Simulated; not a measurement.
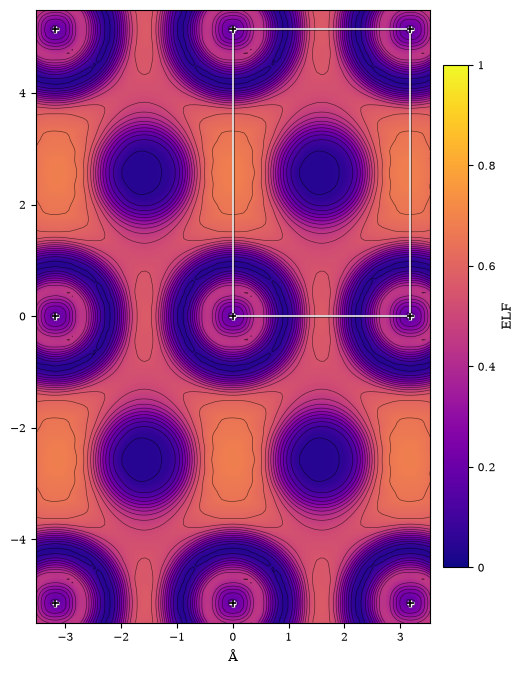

The ELF on a plane through atoms (crosses mark nuclei in the plane).

Theory: DFT, PBEsol, PAW with the program's default frozen-core files, scalar-relativistic; relaxation of cell and atoms.

Candidates:
A. LuH2, a = 4.94 Å, b = 4.94 Å, c = 4.94 Å, α = 90.00°, β = 90.00°, γ = 90.00°. Space group Fm-3m; computed without spin polarisation.
B. Mg, a = 3.18 Å, b = 3.18 Å, c = 5.14 Å, α = 90.00°, β = 90.00°, γ = 120.00°. Space group P6₃/mmc.
C. CdTe, a = 4.49 Å, b = 4.49 Å, c = 7.63 Å, α = 90.00°, β = 90.00°, γ = 120.00°. Space group P6₃mc; a structure from a database of computed crystals, not necessarily the ambient phase; changed on purpose from its base cell (in-plane strain -0.02, out-of-plane length and atoms relaxed by PAW).

Which system is this?

Candidate B: Mg on the (010) plane of the conventional cell, which holds Mg. Mg–Mg (3.18 Å): the ELF reaches about 0.55 near the midpoint.

Timing: 3 timed runs behind this (PBEsol relaxation; inputs of 2 to 4 atoms) took 10 to 29 s of wall time each, on one thread of various Arm Neoverse and Intel Xeon processors. The hosts were shared with other jobs. The program was a development build.
